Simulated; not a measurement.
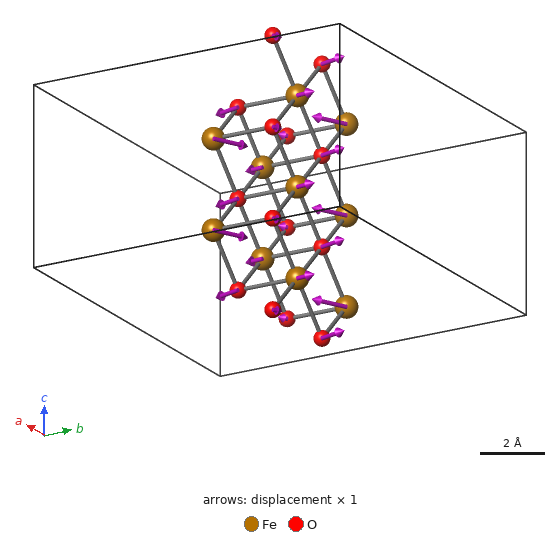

This is a relaxation of a wire of composition FeO. The starting structure is drawn; purple arrows show the displacements (the part carried along by the change of the cell is left out), at their true length.

The picture is a ball-and-stick view of the 2 repeat of the cell, with the vacuum cut short, seen from a free direction.

Case: wire along [1 1 0], 8 atoms a period.

The calculation used DFT PBE, scalar-relativistic, plane waves, PAW. Settings: plane-wave cutoff 420 eV; k-point mesh 1 × 1 × 11; occupations gaussian; smearing width 0.05 eV; collinear spin; cell relaxed at fixed a, b, alpha, beta, gamma; force threshold 0.02 eV/Å; at most 45 steps.

**What did the optimiser do to the structure, and how much energy did it gain?**

The energy falls by 4.430 eV per cell of the calculation in 16 accepted moves (18 points after the start). The largest force component goes from 2.4 to 0.0071 eV/Å. The SCF was repeated twice at an unchanged geometry on a basis and grid sized afresh for the cell, which shifted the energy by 18.9 meV per cell of the calculation at most. The largest moves relative to the structure's centre, 1.32 Å, are those of Fe atoms. By element the largest moves are Fe 1.32 Å, O 1.02 Å. Along the periodic axis the drawn cell goes c 6.094 → 5.431 Å (−10.9 %). Some distances before and after: Fe–O 2.154 → 3.827 Å, Fe–Fe 3.047 → 2.303 Å, Fe–O 2.154 → 1.849 Å, Fe–O 2.154 → 1.919 Å. New near contacts form: Fe–Fe (3.05 → 2.30 Å). Near contacts open: Fe–O (2.15 → 3.83 Å). Among the angles between lasting bonds that change: Fe–O–Fe 180.0° → 121.8°, O–Fe–O 90.0° → 140.6°, Fe–O–Fe 90.0° → 68.6°. The run took 5.2 min on 4 threads of Intel(R) Xeon(R) Platinum 8488C (Sapphire Rapids), on a shared host, peak memory 1.3 GiB.

Limits of the set-up: the k-point mesh may be coarse for a cell with partly filled bands.
